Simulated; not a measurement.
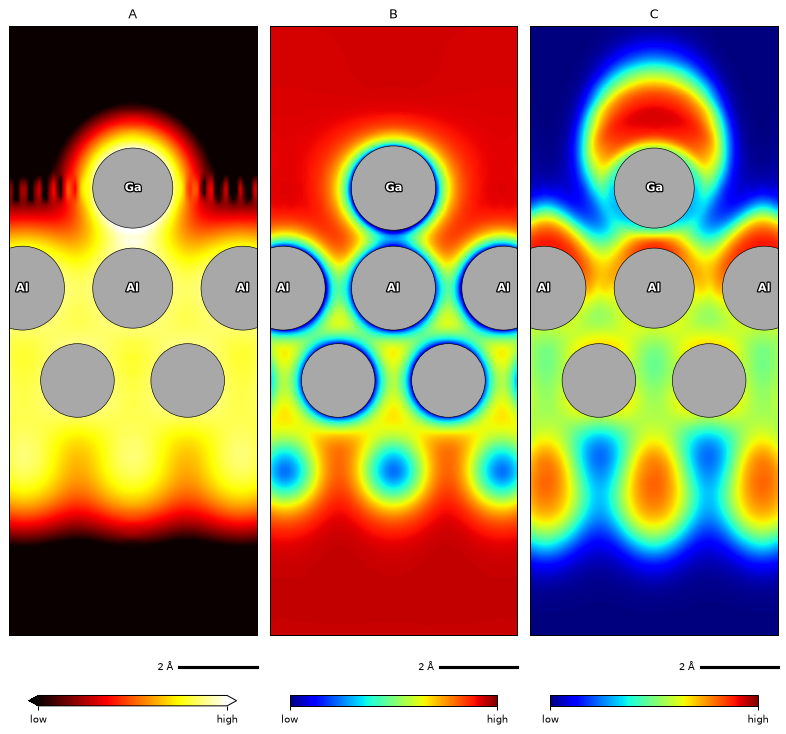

Al18Ga (slab): 3 fields on the (010) plane of the calculation cell, a cut from vacuum to vacuum, with unlabelled colour scales. Grey discs cover the atomic cores.

A point of a scan over the structure, not its minimum; not relaxed (largest force 0.5 eV/Å); PAW files of the earlier set (soft_1); the program warned that a starting moment wasn't kept; spin-polarised, but the moments vanished.

Theory: DFT PBE, scalar-relativistic, plane waves, PAW.

> Which field does each panel show? The fields are: electron localisation function, electrostatic potential energy of an electron and valence pseudo-density.

Panel A: valence pseudo-density. Panel B: electrostatic potential energy of an electron (low next to the atoms, rising into the space between them). Panel C: electron localisation function. From the grid: Al–Ga (2.59 Å): the density is about 0.31 e/Å³ at the midpoint, with its minimum of 0.27 e/Å³ about 1.0 Å from Al; the ELF is about 0.75 at the midpoint. Al–Al (2.85 Å): ρ at the midpoint is about 0.2 e/Å³; the ELF peaks at about 0.75 between the atoms.

A run of the PBE single point behind this (19 atoms in its input) took 4.3 min on one thread of Arm Neoverse V2, with a peak memory of 1.6 GiB. The command was `dft run input.yaml --threads 1 --pin off --max-ram 3072MiB --backend cpu --events-out ev --progress --plain --runs-dir out`. The host was shared, so the time is rough. The program was a development build.
